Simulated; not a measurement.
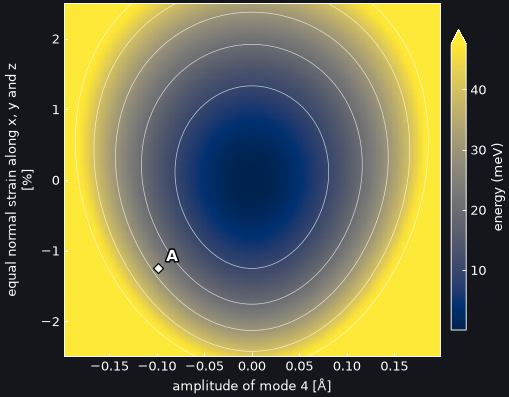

InHg (R-3m, No. 166; 2 atoms in the cell). The energy is mapped over a normal mode and a strain (zone-centre modes of the 2-atom cell of this scan) (x along [1 0 0], y along [1 2 0], z along [0 0 1] of the conventional cell). First axis: amplitude of mode 4 (68 cm⁻¹), largest displacement in the unstrained cell. Second axis: equal normal strain along x, y and z. Nothing is relaxed (the pattern is fixed in fractional coordinates). Grid: 5 × 5 points; 15 points were computed and 10 follow by symmetry. Points are written as (first, second). All energies are given in meV per cell relative to the lowest grid point. Theory: DFT PBEsol, scalar-relativistic, plane waves, PAW. Settings: cutoff 420 eV, k-mesh 15×15×15, gaussian smearing 0.15 eV, no spin polarisation.

Drawn: a smooth colour map with a few white contour lines, one colour for all values above the top of the scale, the point A. Between grid points the surface is interpolated.

### Which way does the force act at A, and how strong is it?

A, at (−0.099 Å, −1.25 %), is not a stationary point. The computed force is 350 meV for each Å towards larger values of the first coordinate and 19 meV for each 1 % towards larger values of the second coordinate.

The run behind this (2 atoms in its input) took 7.8 min (wall time) on one thread of Intel Xeon 6975P-C (Granite Rapids). Launch command: `dft run input.yaml --threads 1 --pin off --max-ram 2048MiB --backend cpu --events-out ev --progress --plain --runs-dir out`. The host was shared, so the time is rough. The program was a development build.
